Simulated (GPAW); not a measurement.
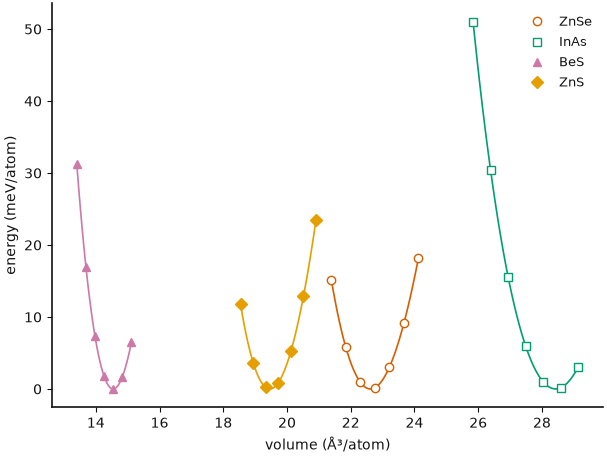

Plotted: energy against volume, with one curve for each compound, for BeS, InAs, ZnS and ZnSe (all in space group F-43m (No. 216)).

Computed with GPAW 26.7.0: PAW DFT in plane waves, on a grid or in atomic orbitals, no spin polarisation; energies at scaled volumes of the given cell, shape and fractions fixed, counted from the fit's minimum, third-order Birch-Murnaghan fit. Level: r2SCAN.

| setting | value |
| --- | --- |
| occupations | Fermi–Dirac |
| smearing width | 0.05 eV |
| potentials | GPAW PAW data sets (gpaw data 1.2.1) |

Settings that differ: ZnSe: wave cutoff 600 eV, k mesh 8×8×8; InAs: wave cutoff 600 eV, k mesh 8×8×8; BeS: wave cutoff 800 eV, k mesh 9×9×9; ZnS: wave cutoff 600 eV, k mesh 9×9×9.

Order the curves by fitted equilibrium volume, smallest first.

BeS 14.545, ZnS 19.461, ZnSe 22.620, InAs 28.429 Å³/atom.

Order the curves by fitted bulk modulus, smallest first.

InAs 57.5, ZnSe 65.6, ZnS 79.5, BeS 98.4 GPa.

Limits of the calculation: the fit and the printed pressures may not fully agree, or the minimum may lie near the end of the range.

Time and hardware: 4 timed runs behind this (r2SCAN equation of state; inputs of 2 atoms) took 3.9 to 13 min of wall time each, on one thread of various AMD EPYC, Arm Neoverse and Intel Xeon processors. The hosts were shared with other jobs.
